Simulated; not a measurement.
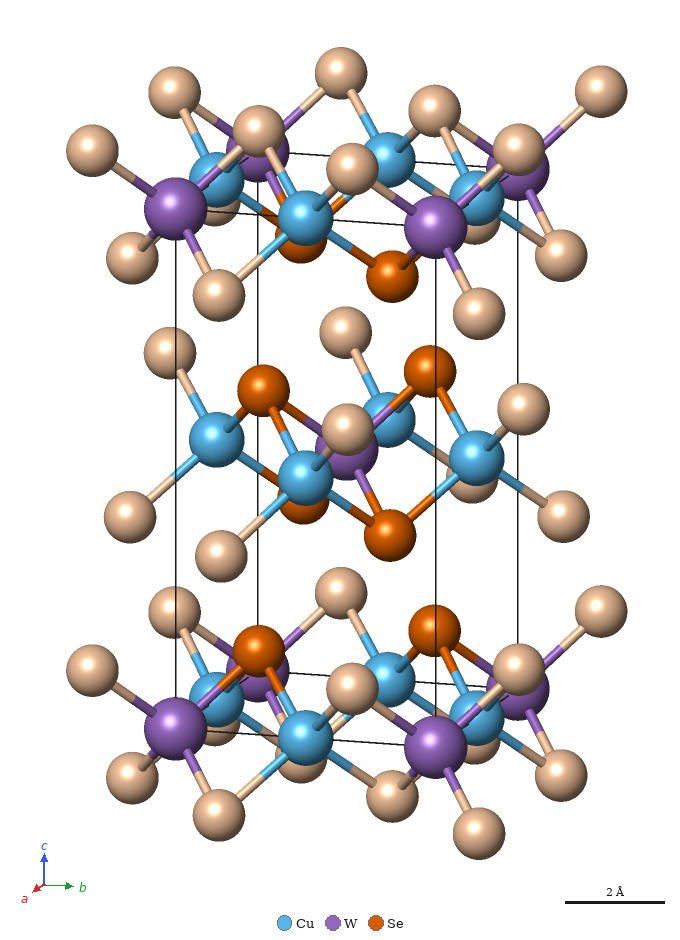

We look at a ball-and-stick model of the crystal slightly off an axis. The edges of the conventional unit cell are marked. Atoms of adjacent cells appear where they bond to atoms in the box, in fainter colours.

Cu2WSe4, space group I-42m (No. 121), a = 5.517 Å, b = 5.517 Å, c = 10.790 Å, α = 90.00°, β = 90.00°, γ = 90.00°. Source of the structure: a structure listed in the Materials Project. Earlier steps of the study, as a rule a relaxation of our own, may have changed the cell and positions, so they can lie some per cent off the listed ones. It was run through an electronic-structure code as a DFT input.

This one geometry was computed with an electronic-structure code (DFT, plane waves, PAW) at five levels of theory: PBE with spin-orbit coupling, PBE, HSE06, r2SCAN and PBE0.

**Which level gives the highest pressure at this volume, and what does that say about its equilibrium volume?**

Highest: PBE with spin-orbit coupling (3.2 GPa) and PBE (3.2 GPa), which points to the largest equilibrium volume. Lowest, with the smallest volume: HSE06 (1.3 GPa), r2SCAN (1.0 GPa) and PBE0 (1.2 GPa). Levels within 0.5 GPa of each other can't be told apart.

**How does the band gap change with the level of theory?**

PBE with spin-orbit coupling: a gap of 1.21 eV, indirect; PBE: a gap of 1.24 eV, indirect; r2SCAN: a gap of 1.40 eV, indirect; HSE06: a gap of 1.96 eV, indirect; PBE0: a gap of 2.65 eV, indirect.

**Collect the results in a table.**

| level | cutoff (eV) | k-mesh of the run's cell | gap (eV) | pressure (GPa) |
| --- | --- | --- | --- | --- |
| PBE with spin-orbit coupling | 420 | 6×6×6 | 1.21 | 3.2 |
| PBE | 420 | 6×6×6 | 1.24 | 3.2 |
| HSE06 | 420 | 4×4×4 | 1.96 | 1.3 |
| r2SCAN | 500 | 6×6×6 | 1.40 | 1.0 |
| PBE0 | 420 | 4×4×4 | 2.65 | 1.2 |

Gaps are taken on the k-mesh, the band path or extra points of each run.

Time and hardware: 5 timed runs behind this (inputs of 7 atoms) needed 26 s to 4.3 min of wall time each (median 2.2 min), on 4 threads of Arm Neoverse V1. Among them: PBE band structure, 26 s; r2SCAN single point, 27 s; HSE06 single point, 4.3 min; PBE0 single point, 4.3 min. Launch command: `dft run input.yaml --threads 4 --pin off --max-ram 5529MiB --backend cpu --events-out ev --progress --plain --runs-dir out`. This isn't a like-for-like benchmark. The hosts were shared, so the times are rough. The program was a development build.
